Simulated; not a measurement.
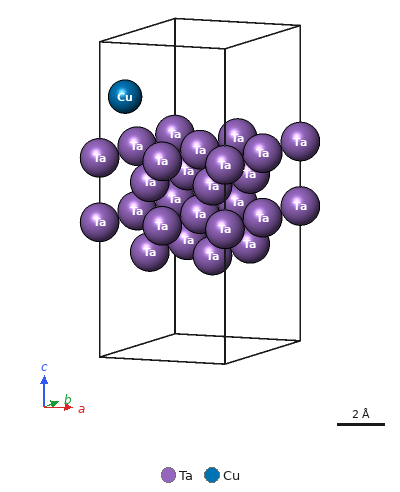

Fig. 1: The structure as given in the input (spheres-only view of the cell of the calculation, with the vacuum cut short, seen slightly off an axis). An atom can appear more than once, as a periodic image.

# Ta16Cu: single-point calculation (part 1 of 2)

System: Ta16Cu (slab, 17 atoms in the cell).
Method: DFT PBE+D3(BJ), scalar-relativistic, plane waves, PAW, PAW set soft_1, no spin polarisation.

The structure derives from an entry of the Crystallography Open Database. Figures and captions count atoms from 1; the log counts them from 0 in places.

## What the program printed
```
Engine: dft, x86_64-unknown-linux-gnu
Pseudopotentials: kind: paw
Pseudopotential: Ta, paw, valence charge 13, recommended cutoff 420 eV (normal), [file]
Pseudopotential: Cu, paw, valence charge 19, recommended cutoff 420 eV (normal), [file]
Functional definition: PBE
  parameter kappa = 0.804
  parameter beta = 0.06672455060314922
  exchange = pbe_x(kappa = kappa, mu = beta*pi^2/3)
  correlation = pbe_c(beta = beta)
Crystal: 17 atoms, lattice volume = 1073.211 Å³
Basis set: ecut = 420 eV, 20913 PW (Γ), exchange–correlation on 80×120×300 points (8 copies of the dense FFT grid, shifted against one another)
Bands: 137, of which v1, the nominal top of the filled ones, is band 114 counted from 1 (113 counted from 0)
Symmetry: 1 space group operations
Space group: P1 (ITA 1), of the structure as read, at distance tolerance 1.0e-4 Å
k-points: 11 of 20 (time reversal used)
Non-local potential: Ta, projectors of the file, l = 0: 3, l = 1: 2, l = 2: 2, l = 3: 1
Non-local potential: Cu, projectors of the file, l = 0: 3, l = 1: 2, l = 2: 3, l = 3: 1
PAW form: soft (Blöchl's): semilocal exchange-correlation on the pseudo side does not see the compensation charge
PAW one-centre angular grid: Ta, 590 points (default); XC on 64 Gauss nodes
PAW one-centre angular grid: Cu, 590 points (default); XC on 64 Gauss nodes
Initial density: superposition of atomic densities (neutral atoms: chi_scale 0, normalization atom)
Initial wavefunctions: pseudopotential atomic-orbital guess
Functional: x = pbe(κ = 0.804, μ = 0.2195149727645171), c = pbe(β = 0.06672455060314922)
SCF iter   1: F=—  HF=-165571.392004 eV  |F-HF|=—  |Δ(HF+E_count)|=         —  Δρ=3.05e-1  dr2=1.67e3  ethr=3.10e-3  p=-0.000 e·Å  D=-2.02e-7 V/Å  ΔV_dip=0.00 eV  dr2_dipole=1.42e2  V_vac-E_F(+/−)=6.40/6.40 eV  ⟨swp⟩=10.5  Hψ=7648  notcnv=0
efield: sawtooth ramp at fractional position 0.8210 (placed from the atoms, in the widest stretch of the axis that holds none; the zero of the levels goes with the place), width 0.0400; the density the first Hamiltonian is built on has a dipole p = -0.000 e·Å; the dipole correction subtracts the counter field D = -2.02e-7 V/Å, which shifts the + side's vacuum level by +0.00 eV against the − side's; the planar-averaged density in the ramp window peaks in size at 2.1e-6 e/Å³
preconditioner: auto → LDOS  [metal: Δε(μ)=0.014 eV  Ē_g=3.840 eV  σ=0.100 eV  W_gap=0.08  n_scr=160 (ndim 8)  ℏωp=10.8 eV  f_vac=0.584  D(μ)=16.09/eV (n_scr^D=88)  β→1.0]
SCF iter   2: F=—  HF=-166003.481642 eV  |F-HF|=—  |Δ(HF+E_count)|=    4.32e2  Δρ=2.97e-1  dr2=2.45e3  ethr=3.10e-3  p=1.035 e·Å  D=1.75e-1 V/Å  ΔV_dip=-3.79 eV  dr2_dipole=8.34e2  V_vac-E_F(+/−)=-1.37/2.42 eV  ⟨swp⟩=27.9  Hψ=23688  notcnv=0  defer=162
SCF iter   3: F=—  HF=-165732.348226 eV  |F-HF|=—  |Δ(HF+E_count)|=    2.71e2  Δρ=2.20e-1  dr2=7.02e2  ethr=3.10e-3  p=0.563 e·Å  D=9.49e-2 V/Å  ΔV_dip=-2.06 eV  dr2_dipole=9.42e1  V_vac-E_F(+/−)=2.27/4.28 eV  ⟨swp⟩=21.1  Hψ=13119  notcnv=1  defer=122
SCF iter   4: F=—  HF=-165578.860455 eV  |F-HF|=—  |Δ(HF+E_count)|=    1.53e2  Δρ=1.20e-1  dr2=2.66e2  ethr=3.10e-3  p=1.911 e·Å  D=3.22e-1 V/Å  ΔV_dip=-6.99 eV  dr2_dipole=1.62e2  V_vac-E_F(+/−)=-2.28/4.65 eV  ⟨swp⟩=10.5  Hψ=8369  notcnv=0  defer=125
SCF iter   5: F=—  HF=-165566.061614 eV  |F-HF|=—  |Δ(HF+E_count)|=    1.28e1  Δρ=1.01e-1  dr2=1.05e2  ethr=3.10e-3  p=0.758 e·Å  D=1.28e-1 V/Å  ΔV_dip=-2.77 eV  dr2_dipole=1.77e1  V_vac-E_F(+/−)=2.19/4.90 eV  ⟨swp⟩=10.3  Hψ=3980  notcnv=0  defer=143
SCF iter   6: F=—  HF=-165556.871925 eV  |F-HF|=—  |Δ(HF+E_count)|=    9.19e0  Δρ=7.30e-2  dr2=5.52e1  ethr=3.10e-3  p=0.179 e·Å  D=3.01e-2 V/Å  ΔV_dip=-0.65 eV  dr2_dipole=5.26e0  V_vac-E_F(+/−)=4.53/5.13 eV  ⟨swp⟩=8.2  Hψ=4219  notcnv=0  defer=139
SCF iter   7: F=—  HF=-165589.690042 eV  |F-HF|=—  |Δ(HF+E_count)|=    3.28e1  Δρ=3.33e-1  dr2=1.45e3  ethr=3.10e-3  p=-2.359 e·Å  D=-3.98e-1 V/Å  ΔV_dip=8.63 eV  dr2_dipole=2.17e2  V_vac-E_F(+/−)=12.99/4.38 eV  ⟨swp⟩=21.6  Hψ=11132  notcnv=0  defer=152  recentre
SCF iter   8: F=—  HF=-165545.190663 eV  |F-HF|=—  |Δ(HF+E_count)|=    4.45e1  Δρ=1.27e-2  dr2=7.89e0  ethr=3.10e-3  p=-1.279 e·Å  D=-2.16e-1 V/Å  ΔV_dip=4.68 eV  dr2_dipole=2.62e-1  V_vac-E_F(+/−)=9.02/4.35 eV  ⟨swp⟩=8.1  Hψ=4545  notcnv=0  defer=109
SCF iter   9: F=—  HF=-165550.347699 eV  |F-HF|=—  |Δ(HF+E_count)|=    5.16e0  Δρ=5.32e-2  dr2=3.35e1  ethr=3.10e-3  p=-0.562 e·Å  D=-9.47e-2 V/Å  ΔV_dip=2.05 eV  dr2_dipole=2.65e0  V_vac-E_F(+/−)=6.37/4.31 eV  ⟨swp⟩=5.6  Hψ=3920  notcnv=0  defer=105  recentre
SCF iter  10: F=—  HF=-165544.653492 eV  |F-HF|=—  |Δ(HF+E_count)|=    5.69e0  Δρ=1.60e-2  dr2=8.55e0  ethr=3.10e-3  p=-1.265 e·Å  D=-2.13e-1 V/Å  ΔV_dip=4.63 eV  dr2_dipole=2.78e-1  V_vac-E_F(+/−)=8.50/3.91 eV  ⟨swp⟩=5.8  Hψ=4033  notcnv=0  defer=97
SCF iter  11: F=—  HF=-165544.453900 eV  |F-HF|=—  |Δ(HF+E_count)|=   2.00e-1  Δρ=2.14e-2  dr2=9.23e0  ethr=3.10e-3  p=-0.994 e·Å  D=-1.68e-1 V/Å  ΔV_dip=3.64 eV  dr2_dipole=5.50e-1  V_vac-E_F(+/−)=7.45/3.85 eV  ⟨swp⟩=1.8  Hψ=1819  notcnv=0  defer=95
SCF iter  12: F=—  HF=-165545.169599 eV  |F-HF|=—  |Δ(HF+E_count)|=   7.16e-1  Δρ=2.96e-2  dr2=1.31e1  ethr=3.10e-3  p=-0.743 e·Å  D=-1.25e-1 V/Å  ΔV_dip=2.72 eV  dr2_dipole=9.48e-1  V_vac-E_F(+/−)=6.51/3.81 eV  ⟨swp⟩=2.0  Hψ=1707  notcnv=0  defer=95
SCF iter  13: F=—  HF=-165543.505731 eV  |F-HF|=—  |Δ(HF+E_count)|=    1.66e0  Δρ=1.74e-2  dr2=5.90e0  ethr=3.10e-3  p=-0.436 e·Å  D=-7.35e-2 V/Å  ΔV_dip=1.60 eV  dr2_dipole=7.03e-1  V_vac-E_F(+/−)=5.22/3.64 eV  ⟨swp⟩=2.0  Hψ=2313  notcnv=0  defer=96
SCF iter  14: F=—  HF=-165543.911725 eV  |F-HF|=—  |Δ(HF+E_count)|=   4.06e-1  Δρ=2.39e-2  dr2=7.75e0  ethr=2.60e-3  p=-0.101 e·Å  D=-1.71e-2 V/Å  ΔV_dip=0.37 eV  dr2_dipole=1.03e0  V_vac-E_F(+/−)=4.07/3.70 eV  ⟨swp⟩=2.0  Hψ=1798  notcnv=0  defer=96
SCF iter  15: F=—  HF=-165542.666097 eV  |F-HF|=—  |Δ(HF+E_count)|=    1.25e0  Δρ=6.68e-3  dr2=1.04e0  ethr=2.60e-3  p=0.010 e·Å  D=1.70e-3 V/Å  ΔV_dip=-0.04 eV  dr2_dipole=3.57e-1  V_vac-E_F(+/−)=3.75/3.77 eV  ⟨swp⟩=5.1  Hψ=2358  notcnv=0  defer=102
SCF iter  16: F=—  HF=-165542.655481 eV  |F-HF|=—  |Δ(HF+E_count)|=   1.06e-2  Δρ=9.74e-3  dr2=1.01e0  ethr=4.57e-4  p=-0.086 e·Å  D=-1.45e-2 V/Å  ΔV_dip=0.31 eV  dr2_dipole=5.01e-2  V_vac-E_F(+/−)=3.98/3.65 eV  ⟨swp⟩=6.1  Hψ=2807  notcnv=0  defer=103
SCF iter  17: F=—  HF=-165542.602028 eV  |F-HF|=—  |Δ(HF+E_count)|=   5.35e-2  Δρ=2.40e-3  dr2=1.10e-1  ethr=4.44e-4  p=-0.089 e·Å  D=-1.50e-2 V/Å  ΔV_dip=0.33 eV  dr2_dipole=2.54e-2  V_vac-E_F(+/−)=3.99/3.66 eV  ⟨swp⟩=3.5  Hψ=2127  notcnv=0  defer=99
SCF iter  18: F=—  HF=-165542.600365 eV  |F-HF|=—  |Δ(HF+E_count)|=   1.66e-3  Δρ=1.76e-3  dr2=7.91e-2  ethr=4.84e-5  p=-0.096 e·Å  D=-1.63e-2 V/Å  ΔV_dip=0.35 eV  dr2_dipole=2.03e-2  V_vac-E_F(+/−)=4.02/3.67 eV  ⟨swp⟩=2.6  Hψ=1894  notcnv=0  defer=98
SCF iter  19: F=—  HF=-165542.600052 eV  |F-HF|=—  |Δ(HF+E_count)|=   3.13e-4  Δρ=2.40e-3  dr2=7.50e-2  ethr=3.49e-5  p=-0.112 e·Å  D=-1.90e-2 V/Å  ΔV_dip=0.41 eV  dr2_dipole=9.51e-3  V_vac-E_F(+/−)=4.09/3.67 eV  ⟨swp⟩=2.4  Hψ=1649  notcnv=0  defer=98
SCF iter  20: F=—  HF=-165542.592078 eV  |F-HF|=—  |Δ(HF+E_count)|=   7.97e-3  Δρ=8.25e-5  dr2=1.08e-4  ethr=3.30e-5  p=-0.121 e·Å  D=-2.04e-2 V/Å  ΔV_dip=0.44 eV  dr2_dipole=4.05e-7  V_vac-E_F(+/−)=4.12/3.67 eV  ⟨swp⟩=2.5  Hψ=1814  notcnv=0  defer=98
SCF iter  21: F=—  HF=-165542.592119 eV  |F-HF|=—  |Δ(HF+E_count)|=   4.12e-5  Δρ=5.38e-5  dr2=2.66e-5  ethr=4.76e-8  p=-0.122 e·Å  D=-2.05e-2 V/Å  ΔV_dip=0.44 eV  dr2_dipole=5.41e-6  V_vac-E_F(+/−)=4.12/3.68 eV  ⟨swp⟩=5.5  Hψ=3361  notcnv=0  defer=97
SCF iter  22: F=—  HF=-165542.591767 eV  |F-HF|=—  |Δ(HF+E_count)|=   3.52e-4  Δρ=1.55e-5  dr2=8.41e-6  ethr=1.17e-8  p=-0.120 e·Å  D=-2.03e-2 V/Å  ΔV_dip=0.44 eV  dr2_dipole=4.64e-7  V_vac-E_F(+/−)=4.12/3.68 eV  ⟨swp⟩=3.7  Hψ=3070  notcnv=0  defer=96
SCF iter  23: F=—  HF=-165542.591768 eV  |F-HF|=—  |Δ(HF+E_count)|=   1.09e-6  Δρ=5.64e-6  dr2=2.54e-6  ethr=3.70e-9  p=-0.120 e·Å  D=-2.03e-2 V/Å  ΔV_dip=0.44 eV  dr2_dipole=5.46e-7  V_vac-E_F(+/−)=4.12/3.68 eV  ⟨swp⟩=2.2  Hψ=1908  notcnv=0  defer=96
SCF iter  24: F=—  HF=-165542.591768 eV  |F-HF|=—  |Δ(HF+E_count)|=   3.93e-8  Δρ=4.62e-6  dr2=2.51e-7  ethr=1.12e-9  p=-0.120 e·Å  D=-2.03e-2 V/Å  ΔV_dip=0.44 eV  dr2_dipole=6.57e-11  V_vac-E_F(+/−)=4.12/3.68 eV  ⟨swp⟩=3.1  Hψ=2004  notcnv=0  defer=96
SCF iter  25: F=-165542.591768 eV  HF=-165542.591768 eV  |F-HF|=7.19e-9  |Δ(HF+E_count)|=   7.78e-8  Δρ=1.02e-6  dr2=2.48e-8  ethr=4.41e-11  p=-0.120 e·Å  D=-2.02e-2 V/Å  ΔV_dip=0.44 eV  dr2_dipole=1.48e-11  V_vac-E_F(+/−)=4.12/3.68 eV  ⟨swp⟩=40.7  Hψ=18725  notcnv=0
SCF 1 converged in 25 iterations: F = -165542.591768 eV  dr2 = 2.48e-8
  greatest PAW one-centre occupation: 1.000 electrons in one spin orbital (limit 2), on the Cu atom at site 16 (counted from 0), in its partial waves of l = 0
```

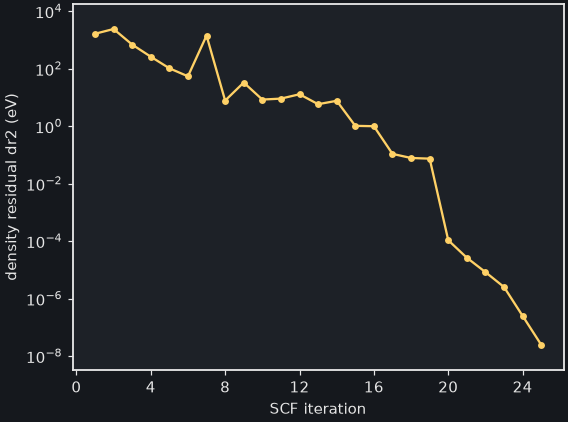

Fig. 2: Convergence of the self-consistent field: density residual dr2 against the SCF iteration. The residual falls unevenly and jumps up by a factor of two or more 2 times on the way down.

```
WARN: The output density's exchange-correlation potential varies sharply where the density is thin. Do not read a vacuum level from v_tot or v_xc, or from such a field of the output density. On a cell that repeats whose density bears no net charge and no dipole along the vacuum's axis use v_es (v_loc + v_h of the components); under efield.dipole_correction with no amplitude use v_es + v_field, which holds any external_charges[].barrier, or the levels of the report's work_function block, which leave it out; under a non-zero efield.amplitude the vacuum is tilted and has no level; on a cell that repeats and bears such a dipole with no correction it is tilted too, and efield.dipole_correction with no amplitude gives each side of its ramp a level where efield: is served; in a cell that repeats whose density bears a net charge (total_charge, or a fill off its count) it is curved and has none; of a slab under crystal.periodic whose density bears no net charge use v_es, which has a level on each side, short of where the two are joined; of another it falls or rises all the way out and has none; of a slab beside external_charges read slab_vacuum_level instead, which it has where they leave it neutral. The grid or the basis barely resolves most such structure, and the values can differ between equally converged runs; as a rule a tighter scf.convergence.dr2_threshold does not remove it. Where the density itself ripples (under the LDA too) a higher basis.ecutwfc lessens it. The files hold the spikes' plane waves up to the density's cutoff. Files: v_tot_of_output_density and the like, and their columns of v_z.tsv (output.write_potential); v_xc_of_output_density and the like, and their columns of v_comp_z.tsv (output.write_potential_components). Measured: with its Gaussian average of σ = 0.25 Å subtracted twice, the exchange-correlation potential is over 0.1 eV at 249 of the grid points where the equally averaged density (valence and model cores) is under 1e-3 e/Å³, and 0.684 eV at the most among them, at an averaged density of 7.7e-8 e/Å³. The input density's (outcome.potential() and, of a run that writes arrays, v_tot and v_xc) is over 0.1 eV, so measured, at 99 points of its own thin density, 0.183 eV at the most. See output.write_potential in the manual, Limitations
SCF converged after 25 iterations
Free energy (F): -165542.591768 eV
Harris-Foulkes:  -165542.591768 eV  (|F-HF|=7.19e-9)
Internal energy: -165542.479740 eV  (E = F + TS)
E sigma→0 (E₀):  -165542.535754 eV
Entropy (-TS):   -0.112028 eV (-6.590 meV/atom)
Fermi energy:    2.571544 eV
Dipole field:    D = -0.020251 V/Å  (p = -0.120110 e·Å, saw-weighted, corrected)
Work function:   Φ+ = 4.1196 eV   Φ− = 3.6802 eV
Levels:          The Fermi level and band energies are counted from a zero that moves with the ramp; work functions are not
--- Per-component energies (eV) ---
  E_band       = -5696.441295
  E_kinetic    = 6508.134874
  E_local      = -175655.853565  (includes V_loc(G=0)·N_el)
  E_nonlocal   = 730.577560
  E_hartree    = 84459.215724
  E_xc         = -5175.750197
  E_vxc        = -3782.366551  (∫ρ·V_xc dr)
  E_paw        = -134699.373971  (= ΣΔE_a)
  E_vpaw       = -2411.657794  (= ΣTr[D̂ρ^β])
  E_aug_tail   = 0.002485  (compensation charges beyond the density's cutoff)
  E_efield     = 0.001216  (sawtooth field / dipole correction)
  E_vefield    = -3.709314  (∫n·V_field dr)
  E_ewald      = 58296.790581
  E_disp       = -6.224446  (pairwise vdW)
  E_smearing   = -0.112028  (= −TS)
  E_closure    = 0.000000  (closes the sum)
  Σ components = -165542.591768   (vs F -165542.591768, Δ=0.00e0)
--- Forces (eV/Å), atoms counted from 1 ---
  atom   1  Ta    -0.00465759    -0.00222437     1.49504711
  atom   2  Ta    -0.00134908    -0.00670990     1.49132461
  atom   3  Ta     0.00151153     0.00695752     1.50871530
  atom   4  Ta     0.00360084     0.02194870     1.53168901
  atom   5  Ta    -0.00478908    -0.05256790    -1.67015015
  atom   6  Ta     0.00325841     0.01991802    -1.60880832
  atom   7  Ta     0.00860716     0.00099240    -1.59179449
  atom   8  Ta    -0.00202783    -0.03012615    -1.53979524
  atom   9  Ta    -0.02958987    -0.00909177     0.05556860
  atom  10  Ta    -0.00062223    -0.03196135    -0.08292052
  atom  11  Ta     0.00148363    -0.00065484    -0.03521379
  atom  12  Ta    -0.03158045    -0.10808214    -0.08726953
  atom  13  Ta     0.07857959     0.57967978     0.79977183
  atom  14  Ta     0.02290582    -0.34694049     0.47121263
  atom  15  Ta    -0.09236663     0.10751047     0.49735856
  atom  16  Ta     0.00029384     0.06002627     0.12552344
  atom  17  Cu     0.04673120    -0.20867739    -1.36017263
  max |Σ_I F_I| component: 8.64e-5 eV/Å
--- Band table (eV; the first three rows and the last of 11) ---
```

The PBE+D3(BJ) single point behind this (17 atoms in its input) took 84 s (wall time) on 4 threads of Intel Xeon 6975P-C (Granite Rapids), with a peak memory of 3.4 GiB. Launch command: `dft run input.yaml --threads 4 --pin off --max-ram 12288MiB --backend cpu --events-out ev --progress --plain --runs-dir out`. The host was shared with other jobs. The program was a development build.
